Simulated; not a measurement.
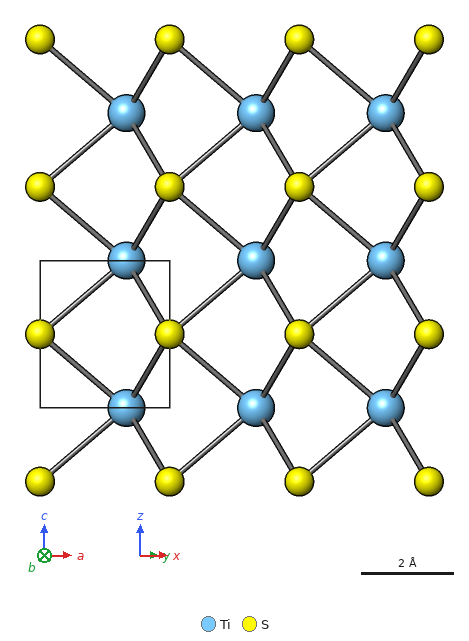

Energy scan for solid TiS (P-6m2), in which the ratio of the cell's length along z to its lengths across, counted as 1 for the reference, is changed at fixed volume (a c/a path), with the atoms kept at their fractional coordinates. x, y and z are the Cartesian axes of the input. The picture shows the reference cell. The picture is a ball-and-stick view of the cell of the calculation, repeated 3 × 2 × 2 with one cell outlined, seen along the b axis.

Method: DFT PBE, scalar-relativistic, plane waves, PAW. Settings: plane-wave cutoff 420 eV; k-point mesh 18 × 18 × 16; occupations gaussian; smearing width 0.15 eV; no spin polarisation. Energies (free energies at the smearing named) are counted from the cell as listed in its source, which wasn't relaxed.

```
CELL_PARAMETERS angstrom
3.26717 0.00000 0.00000
-1.63359 2.82945 0.00000
0.00000 0.00000 3.21706
ATOMIC_POSITIONS crystal
Ti 0.66667 0.33333 0.00000
S 0.00000 0.00000 0.50000
```

Predict the energy profile (the relative ratio: 0.80, 0.85, 0.92, 0.96, 1.00, 1.05, 1.10, 1.20, 1.30).

Answer.
| axial ratio over its reference value | E − E(ref) (meV/atom) |
| --- | --- |
| 0.80 | 354 |
| 0.85 | 181 |
| 0.92 | 46 |
| 0.96 | 11 |
| 1.00 | 0 |
| 1.05 | 14 |
| 1.10 | 55 |
| 1.20 | 205 |
| 1.30 | 427 |

The lowest computed point lies at the relative ratio 1.00 (0 meV/atom). The end points stand at 354 meV/atom (0.80) and 427 meV/atom (1.30). The distortion keeps the space group P-6m2. At the relative ratio 1.30 the cell of the drawing goes a 3.267 → 2.994 Å, b 3.267 → 2.994 Å, c 3.217 → 3.832 Å.

As a plot:

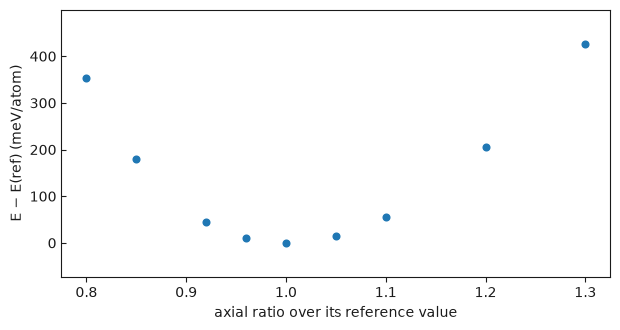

Cost: 9 of the runs behind this (PBE single point; inputs of 2 atoms) needed 4.6 to 6.6 s of wall time each (median 4.8 s), on one thread (processor not recorded). The program was a development build.
